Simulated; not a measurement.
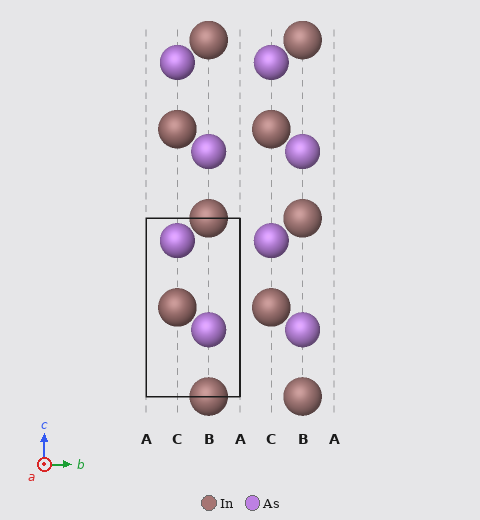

Projection along an edge of the hexagonal mesh, stacking direction c upwards. The dashed lines mark the three columns A (0, 0), B (1/3, 2/3) and C (2/3, 1/3). The sequence starts with the first layer at or above the cell's origin.

System InAs (space group P6_3mc, No. 186); source of the atomic positions: the geometry relaxed with DFT PBE, scalar-relativistic, plane waves, PAW.

### Give the sequence of layers in one repeat, with element and column.

In(B) – As(B) – In(C) – As(C) (four layers in 7.17 Å).

### How are the As layers alone stacked?

As layers alone: BC, the hexagonal close-packed type.

### Which positions between or in the As layers do the other atoms fill?

In: two tetrahedral sites in each hexagonal cell.

### What short polytype symbol fits?

Polytype symbol 2H, the symbol of a tetrahedral polytype (number of double layers in the repeat and lattice).

Heights of the layers:

```
layer  atoms (column)  height (Å)  to next (Å)
    1           In(B)        0.00         2.69
    2           As(B)        2.69         0.90
    3           In(C)        3.59         2.69
    4           As(C)        6.28         0.90
```

Timing: a run of the PBE cell relaxation behind this (4 atoms in its input) took 85 s (wall time) on one thread of Intel Xeon Platinum 8488C (Sapphire Rapids). Command: `dft run input.yaml --threads 1 --pin off --max-ram 2560MiB --backend cpu --events-out ev --progress --plain --runs-dir out`. The host was shared, so the time is rough. The program was a development build.
